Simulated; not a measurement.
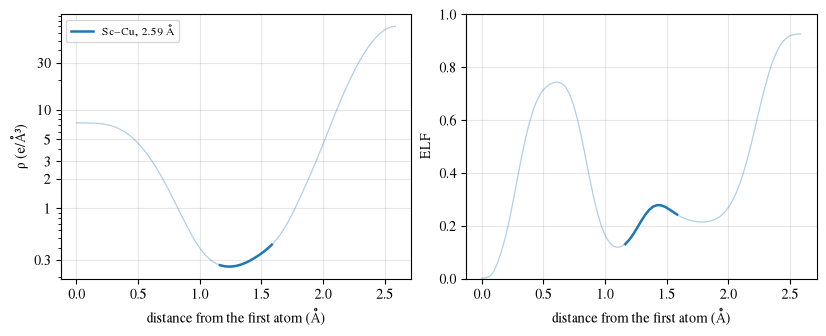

ScCu. Valence pseudo-density and ELF along straight lines between neighbouring atoms. Thin, pale parts lie inside the atomic spheres.

Space group P4mm; changed on purpose from its base cell (atom 1 (Sc) moved by (-0.450, +0.000) A along y and z); not relaxed (largest force 1.6 eV/Å); computed pressure about 3 GPa in this cell; computed without spin polarisation.

These are results of DFT r2SCAN, scalar-relativistic, plane waves, PAW, not measurements.

The density is the valence pseudo-density of a PAW calculation; it isn't the true density close to the nuclei.

Question: What can be read from the curves?

Answer: Sc–Cu (2.59 Å): the density is about 0.26 e/Å³ at the midpoint; the ELF is about 0.20 at the midpoint: no localised pair shows between them.

Run time: the r2SCAN single point behind this (2 atoms in its input) took 90 s (wall time) on one thread of Arm Neoverse N1, with a peak memory of 0.57 GiB. The host was shared, and the program was a development build.
